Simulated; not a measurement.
Cs2O

```
CELL_PARAMETERS angstrom
4.21228 0.00000 0.00000
-2.10614 3.64794 0.00000
0.00000 0.00000 20.94723
ATOMIC_POSITIONS crystal
Cs 0.00000 0.00000 0.26081
Cs 0.66667 0.33333 0.59414
Cs 0.33333 0.66667 0.92748
Cs 0.66667 0.33333 0.07252
Cs 0.33333 0.66667 0.40586
Cs 0.00000 0.00000 0.73919
O 0.00000 0.00000 0.00000
O 0.66667 0.33333 0.33333
O 0.33333 0.66667 0.66667
```

Space group R-3m; changed on purpose from its base cell (volume × 0.91, shape and atoms relaxed).

Theory: DFT PBE, scalar-relativistic, plane waves, PAW.

Q: Predict the valence pseudo-density and electron localisation function between the atoms.

A: Cs–O (2.87 Å): ρ is about 0.19 e/Å³ halfway; the ELF is about 0.15 at the midpoint; an ionic contact with no shared pair.

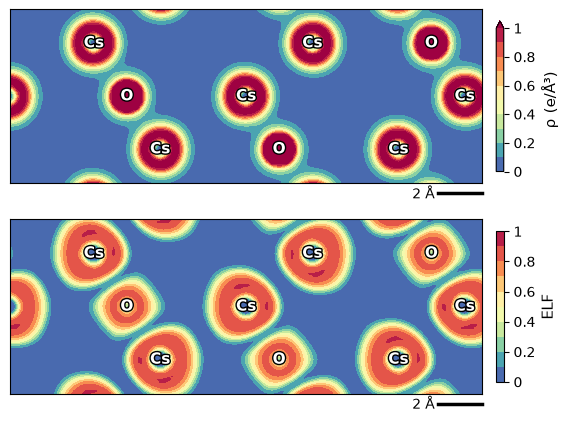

Computed valence pseudo-density and electron localisation function on the (110) plane of the conventional cell, in this order. 

In a PAW calculation such maps are meaningful between the atoms, not at the nuclei.

Time and hardware: the PBE fixed-volume relaxation behind this (3 atoms in its input) took 73 s of wall time on one thread of Intel Xeon 6975P-C (Granite Rapids). The host was shared, so the time is rough. The program was a development build.
